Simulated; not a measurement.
## Single-point calculation, with input and output: YCl

YCl (R-3m, 4 atoms in the cell), computed with DFT, PBE, plane waves, PAW, no spin polarisation.

The structure derives from an entry of the Crystallography Open Database.

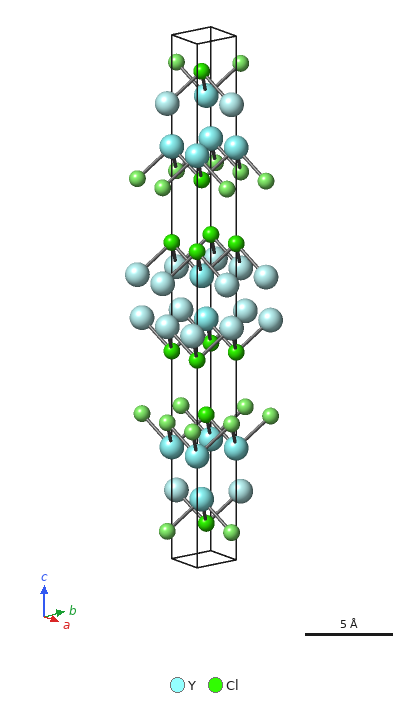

*The input geometry (ball-and-stick view of the cell 3 times as large as that of the calculation, set on its symmetry axes, seen slightly off an axis; neighbours outside the cell are drawn fainter).*

Near neighbours in the crystal (not all of them lie inside the picture): Y has 3 Cl at 2.78 Å; Cl has 3 Y at 2.78 Å.

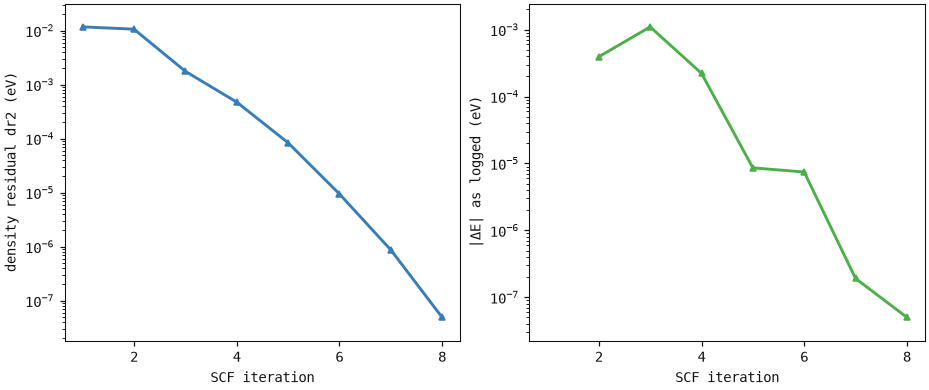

*Convergence of the self-consistent field: density residual dr2 and size of the energy change against the SCF iteration.*

The residual falls at every step.

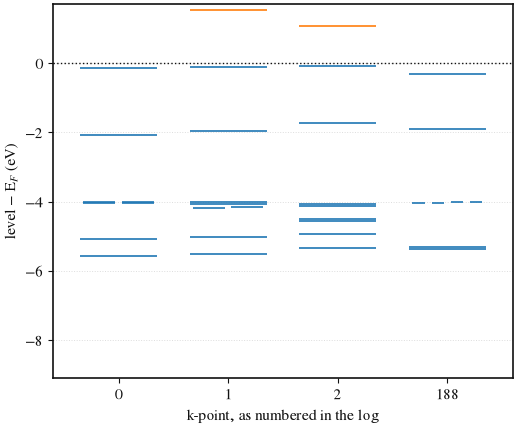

*Kohn–Sham levels near the Fermi level (dotted) at the few k-points that the log prints; levels within 0.02 eV of each other stand side by side.*

The system is metallic on the full mesh.

These pictures come from the run below.

Input
```yaml
crystal:
  lattice:
    - [1.8714938063, 1.0805074528, 10.2091168465]
    - [-1.8714938063, 1.0805074528, 10.2091168465]
    - [0.0, -2.1610149057, 10.2091168465]
  atoms:
    - { symbol: "Y", position: [0.2131518691, 0.2131518691, 0.2131518691] }
    - { symbol: "Y", position: [0.7868481309, 0.7868481309, 0.7868481309] }
    - { symbol: Cl, position: [0.3963622665, 0.3963622665, 0.3963622665] }
    - { symbol: Cl, position: [0.6036377335, 0.6036377335, 0.6036377335] }
basis:
  ecutwfc: 420
kpoints:
  mp_grid: { grid: [12, 12, 12] }
hamiltonian:
  xc: pbe
scf:
  occupations: { method: gaussian, width: 0.1 }
  mixing: { algorithm: msr1, beta: 0.05 }
  n_extra_bands: 2
output:
  forces: true
  eigenvalues: true
  stress: true
```

Launch command:
```bash
dft run input.yaml --threads 1 --pin off --max-ram 2560MiB --backend cpu --events-out ev --progress --plain --runs-dir out
```

Log
```
basis.fft_grid_basis auto: the FFT boxes are laid along the combinations [[1, 0, -1], [0, 1, -1], [0, 0, 1]] of the cell's own vectors, 3.743, 3.743 and 10.435 Å long. The dense box has 27×27×72 points. Along the cell's own vectors, as sized, it would have 72×72×72, 7.11 times as many. Of the 12 symmetry operations that the crystal satisfies within crystal.symmetry.tolerance (time reversal apart; of a slab, those that keep its plane) the dense box along the cell's own vectors carries 12, and the one as laid loses 8 of those. basis.fft_grid_basis: typed keeps the cell's own vectors: state it where this run's energies or levels are differenced outside the engine with another run's, or held beside a run that keeps those vectors.
scf.n_extra_bands = 2 over 18 filled bands (N_el = 36.0): the run solves 20 bands
Engine: dft, aarch64-unknown-linux-gnu
Pseudopotentials: kind: paw
Pseudopotential: Y, paw, valence charge 11, recommended cutoff 420 eV (normal), Y.paw
Pseudopotential: Cl, paw, valence charge 7, recommended cutoff 420 eV (normal), Cl.paw
Functional definition: PBE
  parameter kappa = 0.804
  parameter beta = 0.06672455060314922
  exchange = pbe_x(kappa = kappa, mu = beta*pi^2/3)
  correlation = pbe_c(beta = beta)
Crystal: 4 atoms, lattice volume = 123.867 Å³
Basis set: ecut = 420 eV, 2459 PW (Γ), FFT grids on a1−a3, a2−a3, a3, exchange–correlation on 54×54×144 points (8 copies of the dense FFT grid, shifted against one another)
Bands: 20, of which v1, the nominal top of the filled ones, is band 18 counted from 1 (17 counted from 0)
Symmetry: 12 space group operations
Space group: R-3m (ITA 166), of the structure as read, at distance tolerance 5.0e-5 Å
k-points: 189 of 1728
Non-local potential: Y, projectors of the file, l = 0: 3, l = 1: 2, l = 2: 2, l = 3: 1
Non-local potential: Cl, projectors of the file, l = 0: 2, l = 1: 2, l = 2: 2
PAW form: soft (Blöchl's): semilocal exchange-correlation on the pseudo side does not see the compensation charge
PAW one-centre angular grid: Y, 590 points (default); XC on 64 Gauss nodes
PAW one-centre angular grid: Cl, 110 points (default); XC on 64 Gauss nodes
Initial density: superposition of atomic densities (neutral atoms: chi_scale 0, normalization atom), corrected by the library's trained network
Initial wavefunctions: pseudopotential atomic-orbital guess
Functional: x = pbe(κ = 0.804, μ = 0.2195149727645171), c = pbe(β = 0.06672455060314922)
SCF iter   1: F=—  HF=-9862.249867 eV  |F-HF|=—  |Δ(HF+E_count)|=         —  Δρ=2.14e-3  dr2=1.17e-2  ethr=1.77e-3  ⟨swp⟩=5.0  Hψ=16868  notcnv=0
preconditioner: auto → LDOS  [metal: Δε(μ)=0.000 eV  Ē_g=4.819 eV  σ=0.100 eV  W_gap=0.00  n_scr=30 (ndim 8)  ℏωp=13.3 eV  f_vac=0.127  D(μ)=9.37/eV (n_scr^D=102)  β=0.05 kept]
SCF iter   2: F=—  HF=-9862.250260 eV  |F-HF|=—  |Δ(HF+E_count)|=   3.93e-4  Δρ=2.04e-3  dr2=1.06e-2  ethr=3.24e-5  ⟨swp⟩=1.7  Hψ=6219  notcnv=0
SCF iter   3: F=—  HF=-9862.251365 eV  |F-HF|=—  |Δ(HF+E_count)|=   1.10e-3  Δρ=5.83e-4  dr2=1.76e-3  ethr=2.95e-5  ⟨swp⟩=2.1  Hψ=4371  notcnv=0
SCF iter   4: F=—  HF=-9862.251143 eV  |F-HF|=—  |Δ(HF+E_count)|=   2.22e-4  Δρ=4.57e-4  dr2=4.74e-4  ethr=4.89e-6  ⟨swp⟩=2.3  Hψ=4991  notcnv=0
SCF iter   5: F=—  HF=-9862.251152 eV  |F-HF|=—  |Δ(HF+E_count)|=   8.60e-6  Δρ=1.44e-4  dr2=8.38e-5  ethr=1.32e-6  ⟨swp⟩=2.1  Hψ=5056  notcnv=0
SCF iter   6: F=—  HF=-9862.251145 eV  |F-HF|=—  |Δ(HF+E_count)|=   7.45e-6  Δρ=6.18e-5  dr2=9.47e-6  ethr=2.33e-7  ⟨swp⟩=2.0  Hψ=5280  notcnv=0
SCF iter   7: F=—  HF=-9862.251145 eV  |F-HF|=—  |Δ(HF+E_count)|=   1.91e-7  Δρ=2.30e-5  dr2=8.73e-7  ethr=2.63e-8  ⟨swp⟩=2.1  Hψ=5751  notcnv=0
SCF iter   8: F=-9862.251145 eV  HF=-9862.251145 eV  |F-HF|=2.79e-8  |Δ(HF+E_count)|=   5.02e-8  Δρ=7.43e-6  dr2=4.93e-8  ethr=2.78e-10  ⟨swp⟩=4.3  Hψ=18579  notcnv=0
SCF 1 converged in 8 iterations: F = -9862.251145 eV  dr2 = 4.93e-8
  greatest PAW one-centre occupation: 0.993 electrons in one spin orbital (limit 2), on the Y atom at site 1 (counted from 0), in its partial waves of l = 0
SCF converged after 8 iterations
Free energy (F): -9862.251145 eV
Harris-Foulkes:  -9862.251145 eV  (|F-HF|=2.79e-8)
Internal energy: -9862.202258 eV  (E = F + TS)
E sigma→0 (E₀):  -9862.226701 eV
Entropy (-TS):   -0.048887 eV (-12.222 meV/atom)
Fermi energy:    6.338630 eV
--- Per-component energies (eV) ---
  E_band       = -342.847831
  E_kinetic    = 931.350979
  E_local      = -2366.840095  (includes V_loc(G=0)·N_el)
  E_nonlocal   = 156.214264
  E_hartree    = 839.190197
  E_xc         = -560.828981
  E_vxc        = -642.013279  (∫ρ·V_xc dr)
  E_paw        = -6969.098587  (= ΣΔE_a)
  E_vpaw       = -99.938384  (= ΣTr[D̂ρ^β])
  E_aug_tail   = 0.000187  (compensation charges beyond the density's cutoff)
  E_ewald      = -1892.190223
  E_smearing   = -0.048887  (= −TS)
  E_closure    = 0.000000  (closes the sum)
  Σ components = -9862.251145   (vs F -9862.251145, Δ=0.00e0)
--- Forces (eV/Å), atoms counted from 1 ---
  atom   1  Y     -0.00000000     0.00000000    -0.00648479
  atom   2  Y      0.00000000    -0.00000000     0.00648479
  atom   3  Cl     0.00000000     0.00000000    -0.00149759
  atom   4  Cl    -0.00000000    -0.00000000     0.00149759
  max |Σ_I F_I| component: 1.95e-18 eV/Å
--- Stress (GPa, compression-positive) ---
        0.008993       0.000000       0.000000
        0.000000       0.008993      -0.000000
        0.000000      -0.000000       0.011290
  P = ⅓ Tr σ = 0.0098 GPa (0.098 kbar)
--- Band table (eV; the first three rows and the last of 189) ---
  k-point 0: bands = ["-36.5747", "-36.5431", "-16.7276", "-16.4759", "-16.4360", "-16.4360", "-16.3937", "-16.3937", "-10.0876", "-10.0386", "0.7730", "1.2697", "2.2984", "2.2984", "2.3341", "2.3341", "4.2753", "6.2050", "8.0995", "8.0995"]
  k-point 1: bands = ["-36.5725", "-36.5418", "-16.7184", "-16.5011", "-16.4420", "-16.4321", "-16.4161", "-16.3973", "-10.0694", "-10.0242", "0.8374", "1.3086", "2.1571", "2.1725", "2.2769", "2.3148", "4.3810", "6.2200", "7.8741", "8.1511"]
  k-point 2: bands = ["-36.5664", "-36.5384", "-16.6935", "-16.5602", "-16.4826", "-16.4580", "-16.4243", "-16.4076", "-10.0204", "-9.9847", "1.0074", "1.4040", "1.7707", "1.8460", "2.2195", "2.2596", "4.6042", "6.2439", "7.4104", "8.1689"]
  k-point 188: bands = ["-36.5747", "-36.5431", "-16.7275", "-16.4760", "-16.4360", "-16.4360", "-16.3937", "-16.3937", "-10.0702", "-10.0561", "0.9773", "1.0207", "2.3118", "2.3118", "2.3205", "2.3205", "4.4440", "6.0208", "8.0929", "8.0929"]
```

Key numbers

- outcome: converged
- space group (tolerance 0.01 Å): R-3m (166)
- electrons treated: 36
- free energy: −9862.2511 eV
- Fermi energy: 6.339 eV
- gap on the k-point mesh: none (metallic)
- pressure: 0.01 GPa
- largest force (length of the vector): 0.006 eV/Å
- hardware: 1 thread of Arm Neoverse V1, 24 GiB of memory available, shared host
- wall time: 28 s
- peak memory: 0.6 GiB

Remarks

Settings noted for this run: scf.mixing.algorithm set to msr1; scf.mixing.beta set to 0.05; scf.n_extra_bands set to 2.
